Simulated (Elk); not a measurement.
Start from this file.

```cif
data_structure
_symmetry_space_group_name_H-M 'F m -3 m'
_symmetry_Int_Tables_number 225
_cell_length_a 6.5937
_cell_length_b 6.5937
_cell_length_c 6.5937
_cell_angle_alpha 90.000
_cell_angle_beta 90.000
_cell_angle_gamma 90.000
_cell_volume 286.68
loop_
_atom_site_label
_atom_site_type_symbol
_atom_site_symmetry_multiplicity
_atom_site_Wyckoff_symbol
_atom_site_fract_x
_atom_site_fract_y
_atom_site_fract_z
_atom_site_occupancy
Tl1 Tl 4 a 0.00000 0.00000 0.00000 1
Br1 Br 4 b 0.50000 0.00000 0.00000 1
```

Question: Give a crystallographic description of this input.

Answer: Formula: TlBr. The space group is Fm-3m (No. 225); the lattice is face-centred cubic. This arrangement goes by the name rock salt (NaCl type). Atoms per cell: 8 (4 Tl, 4 Br). The neighbours of Tl are six Br in an octahedral arrangement at 3.30 Å. Br is surrounded by six Tl in an octahedral arrangement at 3.30 Å. The bonds build a three-dimensional framework.

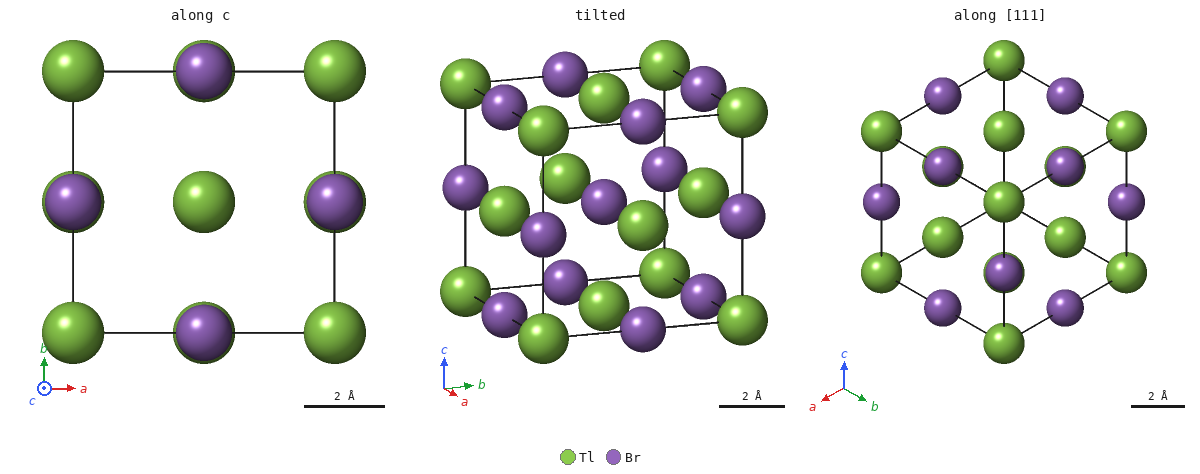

The figure gives a spheres-only picture of the atoms, viewed along the c axis, slightly off an axis and along [111]. The lines enclose the conventional unit cell; boundary atoms appear with their images.

The model was built from a structure listed in the Materials Project. The cell was then strained or its atoms displaced on purpose. It was the input of a calculation with Elk.

Timing: the Elk run behind this (2 atoms in its input) took 25 s of wall time on one thread (processor not recorded).
